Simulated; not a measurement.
```
Li Se
1.0
     6.00500    0.00000    0.00000
     0.00000    6.00500    0.00000
     0.00000    0.00000    6.00500
Li Se
8 4
Direct
  0.25000 0.25000 0.25000
  0.75000 0.75000 0.25000
  0.75000 0.25000 0.75000
  0.25000 0.75000 0.75000
  0.75000 0.25000 0.25000
  0.25000 0.75000 0.25000
  0.25000 0.25000 0.75000
  0.75000 0.75000 0.75000
  0.00000 0.00000 0.00000
  0.50000 0.50000 0.00000
  0.50000 0.00000 0.50000
  0.00000 0.50000 0.50000
```

Space group Fm-3m.

Theory: DFT PBE, scalar-relativistic, plane waves, PAW.

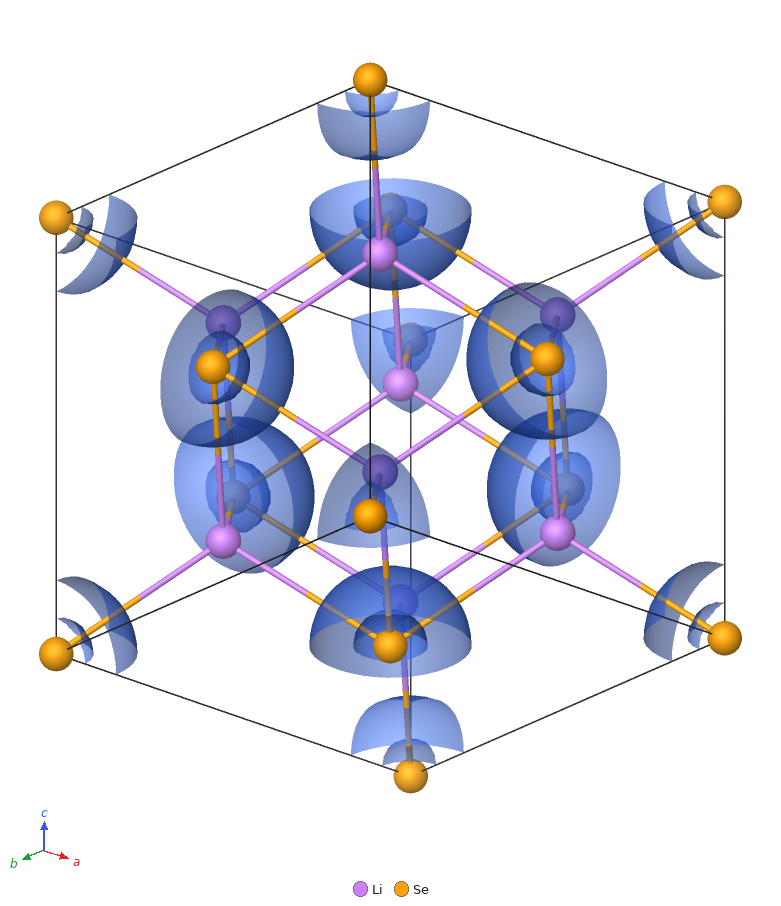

Li2Se. Density of the Kohn–Sham states from −2.9 to 0.0 eV about the valence-band maximum (the whole upper valence band), scaled to one electron a cell: blue surface at 0.06 1/Å³, in the conventional cell seen at an oblique angle.

In a PAW calculation such maps are meaningful between the atoms, not at the nuclei.

> What is the character of these states?

Löwdin projections on the PAW files' atomic orbitals give Se 4p (90 %). In space (atomic cells sized by Bader volumes) the density divides as Se about 95 % and Li little. The group holds 6 electrons when full, in the cell of the calculation (3 atoms).

Of two timed runs behind this (inputs of 3 atoms), the shorter needed 1.4 s of wall time and the longer 16 s, on one thread of Arm Neoverse V2. Launch command: `dft run input.yaml --threads 1 --pin off --max-ram 2560MiB --backend cpu --events-out ev --progress --plain --runs-dir out`. The hosts were shared, so the times are rough. The program was a development build.
